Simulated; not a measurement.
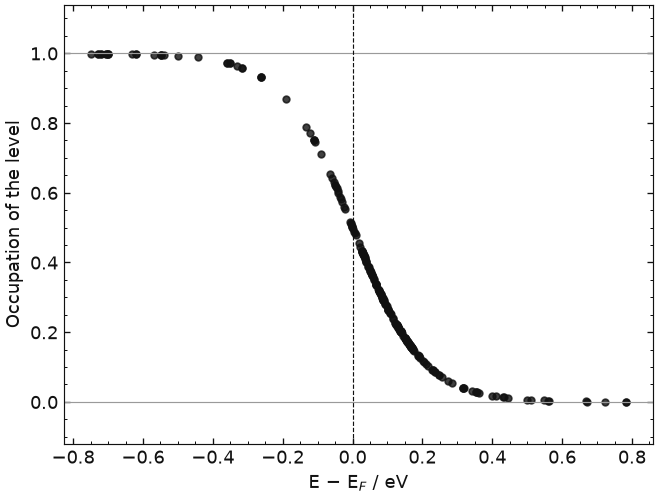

Occupations of the one-electron levels of the k mesh against their energy, from a run on PrBi, space group Fm-3m (No. 225), 2 atoms in the cell, with the program.

Which smearing scheme was used (Fermi-Dirac, Gaussian, Methfessel-Paxton or cold), and about what width?

Fermi-Dirac smearing with a width of 0.1 eV. The occupations stay between 0 and 1 and have long exponential tails; the slope at the Fermi level is 1/(4 × width).

Time and hardware: the run behind this (2 atoms in its input) took 20 s of wall time on one thread of Arm Neoverse V1. The host was shared with other jobs. The program was a development build.
